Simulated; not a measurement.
**Single-point calculation, with input and output: TlI**

- system: TlI (Cmcm, 4 atoms in the cell)
- method: DFT, r2SCAN, plane waves, PAW, no spin polarisation

The structure derives from an entry of the Crystallography Open Database. Figures and captions count atoms from 1; the log counts them from 0 in places.

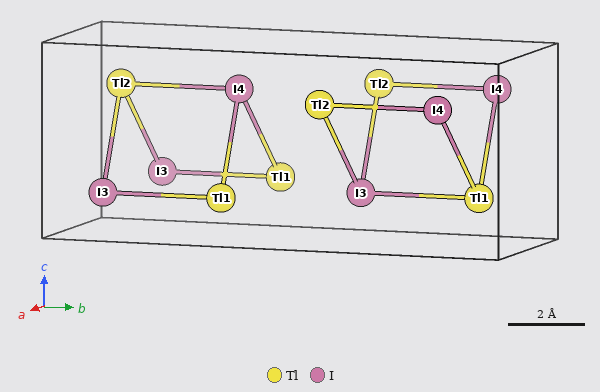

Figure 1. The structure (ball-and-stick view of the cell 2 times as large as that of the calculation, set on its symmetry axes, seen slightly off an axis; atoms are numbered from 1 in the order of the input).

**Input**
```yaml
crystal:
  lattice:
    - [2.290999854, -6.4599995883, 0.0]
    - [2.290999854, 6.4599995883, 0.0]
    - [0.0, 0.0, 5.2509996653]
  atoms:
    - { symbol: Tl, position: [0.608, 0.392, 0.25] }
    - { symbol: Tl, position: [0.392, 0.608, 0.75] }
    - { symbol: I, position: [0.8667, 0.1333, 0.25] }
    - { symbol: I, position: [0.1333, 0.8667, 0.75] }
basis:
  ecutwfc: 500
  ecutrho_ratio: 4
kpoints:
  mp_grid: { grid: [8, 8, 6] }
hamiltonian:
  xc: r2scan
scf:
  occupations: { method: gaussian, width: 0.05 }
  initial_density: { chi_scale: 0.3 }
output:
  forces: true
  stress: true
  write_density: true
  write_potential: true
  elf: true
  volumetric_format: npy
```

Machine: 4 threads of Arm Neoverse V2, 24 GiB of memory available, shared host.

Launched with:
```bash
dft run input.yaml --threads 4 --pin off --max-ram 9216MiB --backend cpu --events-out ev --progress --plain --runs-dir out
```

**Output**
```
Engine: dft, aarch64-unknown-linux-gnu
Pseudopotentials: kind: paw
Pseudopotential: Tl, paw, valence charge 13, recommended cutoff 500 eV (meta_gga), Tl.paw
Pseudopotential: I, paw, valence charge 17, recommended cutoff 500 eV (meta_gga), I.paw
Functional definition: r2SCAN
  parameter k0 = 0.174
  parameter k1 = 0.065
  parameter a1 = 4.9479
  exchange = r2scan_x(k0 = k0, k1 = k1, a1 = a1)
  correlation = r2scan_c
Crystal: 4 atoms, lattice volume = 155.428 Å³
Basis set: ecut = 500 eV, 3973 PW (Γ), exchange–correlation on 200×200×160 points (64 copies of the dense FFT grid, shifted against one another)
Bands: 36, of which v1, the nominal top of the filled ones, is band 30 counted from 1 (29 counted from 0)
Symmetry: 8 space group operations
Space group: Cmcm (ITA 63), of the structure as read, at distance tolerance 5.4e-5 Å
k-points: 84 of 384
Non-local potential: Tl, projectors of the file, l = 0: 2, l = 1: 2, l = 2: 2, l = 3: 1
Non-local potential: I, projectors of the file, l = 0: 2, l = 1: 2, l = 2: 2, l = 3: 2
PAW form: soft (Blöchl's): semilocal exchange-correlation on the pseudo side does not see the compensation charge
PAW frozen core: Tl, regenerated for the run's functional (the file was generated under x = pbe(κ = 0.804, μ = 0.2195149727645171), c = pbe(β = 0.06672455060314922))
PAW frozen core: I, regenerated for the run's functional (the file was generated under x = pbe(κ = 0.804, μ = 0.2195149727645171), c = pbe(β = 0.06672455060314922))
PAW one-centre angular grid: Tl, 590 points (default); XC on 160 Gauss nodes
PAW one-centre angular grid: I, 590 points (default); XC on 160 Gauss nodes
Initial density: superposition of atomic densities (chi_scale 0.3, normalization cell, long waves kept (reshape's long-wave potential 0.10 eV rms))
Initial wavefunctions: pseudopotential atomic-orbital guess
Functional: x = r2scan, c = r2scan; τ floored in thin density (d = 2e-4 eV/Å³)
SCF iter   1: F=—  HF=-38005.919011 eV  |F-HF|=—  |Δ(HF+E_count)|=         —  Δρ=1.55e-1  dr2=1.22e2  dr2_τ=1.10e0  ethr=3.10e-3  ⟨swp⟩=8.7  Hψ=13392  notcnv=0
preconditioner: auto → LDOS  [metal: Δε(μ)=0.007 eV  Ē_g=7.192 eV  σ=0.050 eV  W_gap=0.08  n_scr=30 (ndim 8)  ℏωp=13.3 eV  f_vac=0.022  D(μ)=3.52/eV (n_scr^D=26)  β→1.0]
SCF iter   2: F=—  HF=-37977.177498 eV  |F-HF|=—  |Δ(HF+E_count)|=    2.87e1  Δρ=6.96e-2  dr2=5.89e0  dr2_τ=2.05e0  ethr=3.10e-3  ⟨swp⟩=5.9  Hψ=10521  notcnv=0  defer=135
preconditioner: auto → Resta (q_TF=auto, 2.328 Å⁻¹)  ε∞=3.6  [insulator: Δε(μ)=2.260 eV  Ē_g=11.587 eV  σ=0.050 eV  W_gap=1.00  n_scr=30 (ndim 8)  ℏωp=18.8 eV  f_vac=0.017  D(μ)=0.00/eV (n_scr^D=0)  ε∞_Penn≈3.6  β→0.5]
SCF iter   3: F=—  HF=-37976.043308 eV  |F-HF|=—  |Δ(HF+E_count)|=    1.13e0  Δρ=1.57e-2  dr2=3.08e-1  dr2_τ=4.03e-2  ethr=3.10e-3  ⟨swp⟩=3.5  Hψ=6797  notcnv=0  defer=145
SCF iter   4: F=—  HF=-37976.211449 eV  |F-HF|=—  |Δ(HF+E_count)|=   1.68e-1  Δρ=4.28e-3  dr2=3.31e-2  dr2_τ=9.25e-4  ethr=5.13e-4  ⟨swp⟩=3.9  Hψ=6340  notcnv=0  defer=147
SCF iter   5: F=—  HF=-37976.225095 eV  |F-HF|=—  |Δ(HF+E_count)|=   1.36e-2  Δρ=6.76e-4  dr2=8.09e-4  dr2_τ=3.40e-5  ethr=5.52e-5  ⟨swp⟩=2.2  Hψ=4706  notcnv=0  defer=147
SCF iter   6: F=—  HF=-37976.225538 eV  |F-HF|=—  |Δ(HF+E_count)|=   4.43e-4  Δρ=2.52e-4  dr2=1.10e-4  dr2_τ=5.28e-6  ethr=1.35e-6  ⟨swp⟩=2.0  Hψ=5397  notcnv=0  defer=147
SCF iter   7: F=—  HF=-37976.225591 eV  |F-HF|=—  |Δ(HF+E_count)|=   5.29e-5  Δρ=4.87e-5  dr2=4.86e-6  dr2_τ=1.46e-7  ethr=1.83e-7  ⟨swp⟩=2.0  Hψ=5397  notcnv=0  defer=147
SCF iter   8: F=—  HF=-37976.225635 eV  |F-HF|=—  |Δ(HF+E_count)|=   4.42e-5  Δρ=1.78e-5  dr2=4.80e-7  dr2_τ=3.19e-8  ethr=8.11e-9  ⟨swp⟩=2.0  Hψ=5495  notcnv=0  defer=147
SCF iter   9: F=-37976.225635 eV  HF=-37976.225635 eV  |F-HF|=2.80e-8  |Δ(HF+E_count)|=   5.86e-9  Δρ=4.05e-6  dr2=2.46e-8  dr2_τ=1.63e-9  ethr=1.67e-10  ⟨swp⟩=19.5  Hψ=27360  notcnv=0
SCF 1 converged in 9 iterations: F = -37976.225635 eV  dr2 = 2.46e-8
  greatest PAW one-centre occupation: 0.999 electrons in one spin orbital (limit 2), on the I atom at site 3 (counted from 0), in its partial waves of l = 2
```

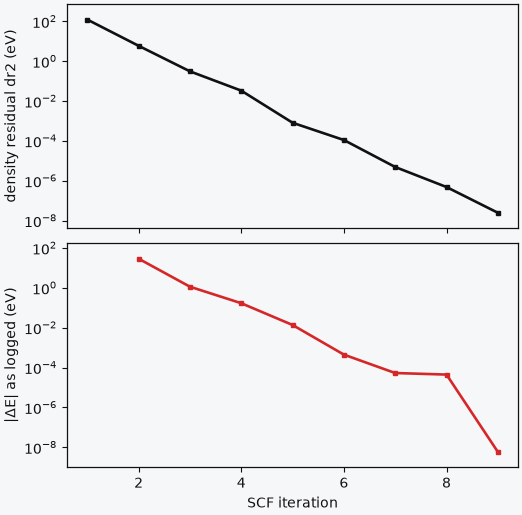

Figure 2. Convergence of the self-consistent field: density residual dr2 and size of the energy change against the SCF iteration. The residual falls at every step.

```
SCF converged after 9 iterations
Free energy (F): -37976.225635 eV
Harris-Foulkes:  -37976.225635 eV  (|F-HF|=2.80e-8)
Internal energy: -37976.225635 eV  (E = F + TS)
E sigma→0 (E₀):  -37976.225635 eV
Fermi energy:    6.627548 eV
--- Per-component energies (eV) ---
  E_band       = -863.644731
  E_kinetic    = 1041.999473
  E_local      = -6011.957276  (includes V_loc(G=0)·N_el)
  E_nonlocal   = 454.999692
  E_hartree    = 2805.792396
  E_xc         = -680.307063
  E_vxc        = -593.765038  (∫ρ·V_xc dr)
  E_paw        = -30056.424543  (= ΣΔE_a)
  E_vpaw       = -1407.035721  (= ΣTr[D̂ρ^β])
  E_aug_tail   = -0.000023  (compensation charges beyond the density's cutoff)
  E_vtau       = 40.526806  (kinetic-family band-sum trace: ∫τ·v_τ [+ j·A + Jᵃ·Aᵃ] dr)
  E_ewald      = -5532.553918
  E_core_change = 2.225628  (= ΣΔE_core)
  E_smearing   = -0.000000  (= −TS)
  E_closure    = -0.000000  (closes the sum)
  Σ components = -37976.225635   (vs F -37976.225635, Δ=0.00e0)
--- Forces (eV/Å), atoms counted from 1 ---
  atom   1  Tl     0.00000000     0.00823469     0.00000000
  atom   2  Tl     0.00000000    -0.00823469     0.00000000
  atom   3  I      0.00000000     0.04907560     0.00000000
  atom   4  I      0.00000000    -0.04907560     0.00000000
  max |Σ_I F_I| component: 6.94e-18 eV/Å
--- Stress (GPa, compression-positive) ---
        0.695570       0.000000       0.000000
        0.000000       0.554299       0.000000
        0.000000       0.000000       0.667710
  P = ⅓ Tr σ = 0.6392 GPa (6.392 kbar)
--- Band table (eV; the first three rows and the last of 84) ---
  k-point 0: bands = ["-39.3061", "-39.3059", "-39.3046", "-39.3046", "-39.3034", "-39.3029", "-39.2977", "-39.2976", "-39.2970", "-39.2969", "-6.7601", "-6.4400", "-5.2428", "-5.2094", "-5.1592", "-5.1580", "-5.1559", "-5.1328", "-5.1322", "-5.1244", "-5.0717", "-4.9298", "1.0399", "1.4346", "2.5313", "3.0021", "4.1501", "4.1601", "4.1968", "4.5733", "10.3145", "10.7248", "10.8742", "10.9757", "11.4722", "12.0161"]
  k-point 1: bands = ["-39.3060", "-39.3059", "-39.3046", "-39.3046", "-39.3033", "-39.3029", "-39.2977", "-39.2976", "-39.2970", "-39.2969", "-6.7113", "-6.4302", "-5.2377", "-5.2087", "-5.1680", "-5.1624", "-5.1548", "-5.1302", "-5.1280", "-5.1269", "-5.0814", "-4.9602", "0.8498", "0.9973", "2.6022", "3.5745", "4.2373", "4.2734", "4.4599", "4.4831", "9.8229", "10.3613", "10.4979", "10.9498", "11.0980", "11.4898"]
  k-point 2: bands = ["-39.3060", "-39.3059", "-39.3046", "-39.3046", "-39.3032", "-39.3030", "-39.2977", "-39.2976", "-39.2970", "-39.2969", "-6.5926", "-6.4253", "-5.2246", "-5.2078", "-5.1799", "-5.1749", "-5.1458", "-5.1306", "-5.1255", "-5.1218", "-5.1044", "-5.0344", "0.4870", "0.4984", "2.8866", "3.8050", "4.4083", "4.4353", "4.8470", "5.0448", "8.9344", "9.4769", "9.8967", "10.1226", "11.0265", "11.4077"]
  k-point 83: bands = ["-39.3060", "-39.3060", "-39.3046", "-39.3046", "-39.3031", "-39.3031", "-39.2977", "-39.2977", "-39.2970", "-39.2970", "-6.4254", "-6.4254", "-5.2056", "-5.2056", "-5.1719", "-5.1719", "-5.1543", "-5.1543", "-5.1314", "-5.1314", "-5.1313", "-5.1313", "-0.1037", "-0.1037", "4.4461", "4.4461", "4.6027", "4.6027", "5.3392", "5.3392", "8.0373", "8.0373", "10.1450", "10.1450", "10.3540", "10.3540"]
```

**File rho_z.tsv**
```
# z_ang	rho[e/angstrom^3]
# format = dft-planar-average/11
# lattice	2.290999854	-6.459999588	0.000000000
# lattice	2.290999854	6.459999588	0.000000000
# lattice	0.000000000	0.000000000	5.250999665
# sites	4
# site	81	2.290999854	-1.395359911	1.312749916
# site	81	2.290999854	1.395359911	3.938249749
# site	53	2.290999854	-4.737763698	1.312749916
# site	53	2.290999854	4.737763698	3.938249749
0.000000	9.486090e-2
0.131275	1.007666e-1
0.262550	1.189729e-1
0.393825	1.510617e-1
0.525100	1.985896e-1
0.656375	2.706190e-1
0.787650	3.872886e-1
0.918925	5.502114e-1
1.050200	7.241928e-1
1.181475	8.574942e-1
1.312750	9.073572e-1
1.444025	8.574942e-1
1.575300	7.241928e-1
1.706575	5.502114e-1
1.837850	3.872886e-1
1.969125	2.706190e-1
2.100400	1.985896e-1
2.231675	1.510617e-1
2.362950	1.189729e-1
2.494225	1.007666e-1
2.625500	9.486090e-2
2.756775	1.007666e-1
2.888050	1.189729e-1
3.019325	1.510617e-1
3.150600	1.985896e-1
3.281875	2.706190e-1
3.413150	3.872886e-1
3.544425	5.502114e-1
3.675700	7.241928e-1
3.806975	8.574942e-1
3.938250	9.073572e-1
4.069525	8.574942e-1
4.200800	7.241928e-1
4.332075	5.502114e-1
4.463350	3.872886e-1
4.594625	2.706190e-1
4.725900	1.985896e-1
4.857175	1.510617e-1
4.988450	1.189729e-1
5.119725	1.007666e-1
```

**File v_z.tsv**
```
# z_ang	v_es[eV]	v_tot[eV]
# format = dft-planar-average/11
# xc	r2scan
# density_cutoff_ev	2000
# datasets	Tl=:simpson_from_first_knot:soft:shift=0	I=:simpson_from_first_knot:soft:shift=0
# lattice	2.290999854	-6.459999588	0.000000000
# lattice	2.290999854	6.459999588	0.000000000
# lattice	0.000000000	0.000000000	5.250999665
# sites	4
# site	81	2.290999854	-1.395359911	1.312749916
# site	81	2.290999854	1.395359911	3.938249749
# site	53	2.290999854	-4.737763698	1.312749916
# site	53	2.290999854	4.737763698	3.938249749
0.000000	8.821951e0	1.692598e0
0.131275	8.666575e0	1.453426e0
0.262550	8.159983e0	6.895980e-1
0.393825	7.240910e0	-6.428466e-1
0.525100	5.999006e0	-2.417038e0
0.656375	4.719821e0	-4.326884e0
0.787650	3.680549e0	-6.003761e0
0.918925	3.001746e0	-7.206039e0
1.050200	2.655508e0	-7.931401e0
1.181475	2.530398e0	-8.282793e0
1.312750	2.506059e0	-8.378466e0
1.444025	2.530398e0	-8.282793e0
1.575300	2.655508e0	-7.931401e0
1.706575	3.001746e0	-7.206039e0
1.837850	3.680549e0	-6.003761e0
1.969125	4.719821e0	-4.326884e0
2.100400	5.999006e0	-2.417038e0
2.231675	7.240910e0	-6.428466e-1
2.362950	8.159983e0	6.895980e-1
2.494225	8.666575e0	1.453426e0
2.625500	8.821951e0	1.692598e0
2.756775	8.666575e0	1.453426e0
2.888050	8.159983e0	6.895980e-1
3.019325	7.240910e0	-6.428466e-1
3.150600	5.999006e0	-2.417038e0
3.281875	4.719821e0	-4.326884e0
3.413150	3.680549e0	-6.003761e0
3.544425	3.001746e0	-7.206039e0
3.675700	2.655508e0	-7.931401e0
3.806975	2.530398e0	-8.282793e0
3.938250	2.506059e0	-8.378466e0
4.069525	2.530398e0	-8.282793e0
4.200800	2.655508e0	-7.931401e0
4.332075	3.001746e0	-7.206039e0
4.463350	3.680549e0	-6.003761e0
4.594625	4.719821e0	-4.326884e0
4.725900	5.999006e0	-2.417038e0
4.857175	7.240910e0	-6.428466e-1
4.988450	8.159983e0	6.895980e-1
5.119725	8.666575e0	1.453426e0
```

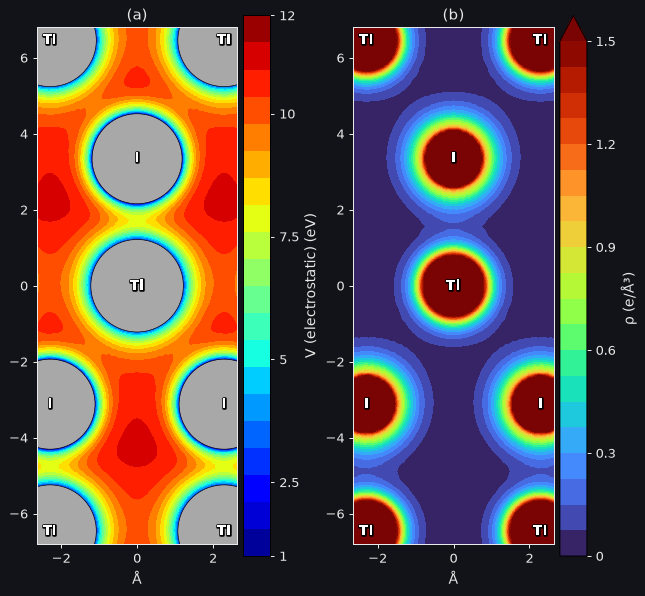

Figure 3. (a) electrostatic potential (local pseudopotential plus Hartree) felt by an electron; (b) valence charge density (pseudo) on the (001) plane of the conventional cell. Grey discs, where drawn, cover atomic cores. Tl–I (3.34 Å): the density is about 0.15 e/Å³ at the midpoint. Away from the nuclei the density in this plane falls to 0.009 e/Å³ at its lowest. Outside the cores the potential energy rises away from the atoms and is highest about 2.5 Å from the nearest atoms; outside the discs it spans about 9 eV, and its zero is arbitrary. The plotted fields are those of the smooth pseudo-waves, so they aren't physical inside the PAW spheres.

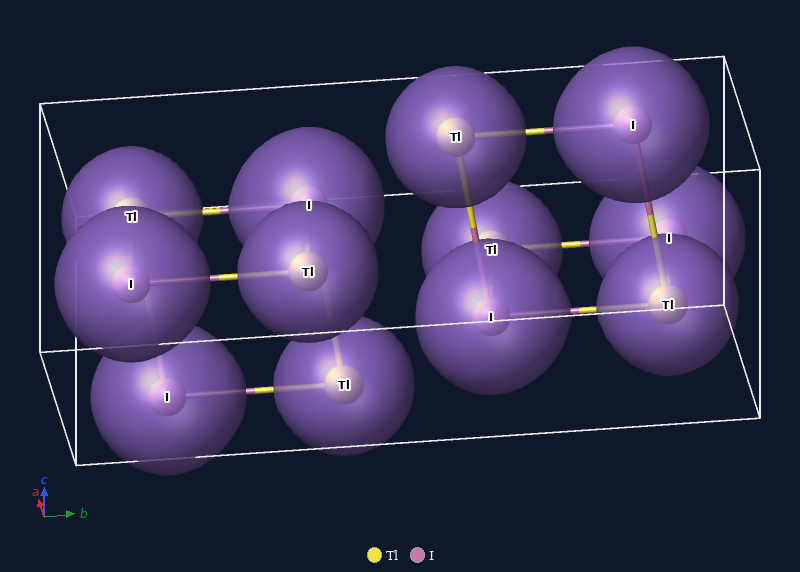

Figure 4. Isosurface of the valence electron density at 0.2 e/Å³ (purple), seen at an oblique angle. Sticks mark near contacts. The outline is the cell set on symmetry axes. At this value the density breaks into separate islands; it holds about 85 % of the electrons treated as valence (semicore included). It is pinched off along the Tl–I (3.34 Å) and Tl–I (3.50 Å) contacts. On the grid the lowest density along these lines, outside the cores, is 0.14 e/Å³ (Tl–I, 3.34 Å) and 0.11 e/Å³ (Tl–I, 3.50 Å).

**Summary**

```csv
quantity,value
outcome,converged
space group (tolerance 0.01 Å),Cmcm (63)
electrons treated,60
free energy,−37976.2256 eV
Fermi energy,6.628 eV
gap on the k-point mesh,2.58 eV
pressure,0.64 GPa
largest force (length of the vector),0.049 eV/Å
wall time,22 s (CPU time 85 s)
peak memory,1.1 GiB
```

**Remarks**

Settings noted for this run: scf.initial_density.chi_scale = 0.3. Spin–orbit coupling is left out, which matters for Tl.
